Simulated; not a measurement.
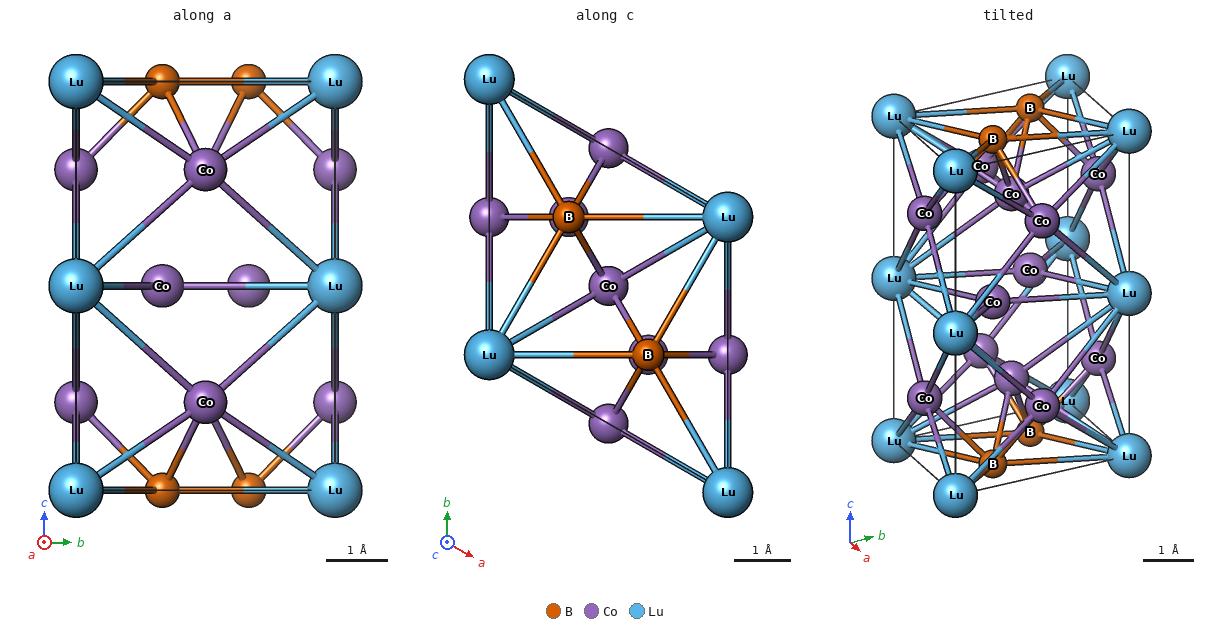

This ball-and-stick model is shown along the a axis, along the c axis and slightly off an axis. One conventional unit cell is framed, with atoms on its boundary repeated.

Q: What is the chemical formula?

A: LuCo4B. The cell holds 2 Lu, 8 Co, 2 B, counting shared atoms by their share.

Q: To which lattice type does it belong?

A: Primitive hexagonal.

Q: What is the Hermann-Mauguin symbol of the space group?

A: P6/mmm (No. 191), with B on 2c, Co on 2d, Co on 6i, Lu on 1a and Lu on 1b.

Q: Does the bonding give isolated units, chains, sheets or a framework?

A: The bonds build a three-dimensional framework.

Provenance: a structure based on an entry of the Materials Project, with elements exchanged, so it need not be a known form of the compound. The structure drawn was relaxed with the program, DFT r2SCAN, scalar-relativistic, plane waves, PAW.

The r2SCAN cell relaxation behind this (12 atoms in its input) took 6.4 min of wall time on 8 threads of Arm Neoverse V1, with a peak memory of 2.6 GiB. The host was shared, and the program was a development build.
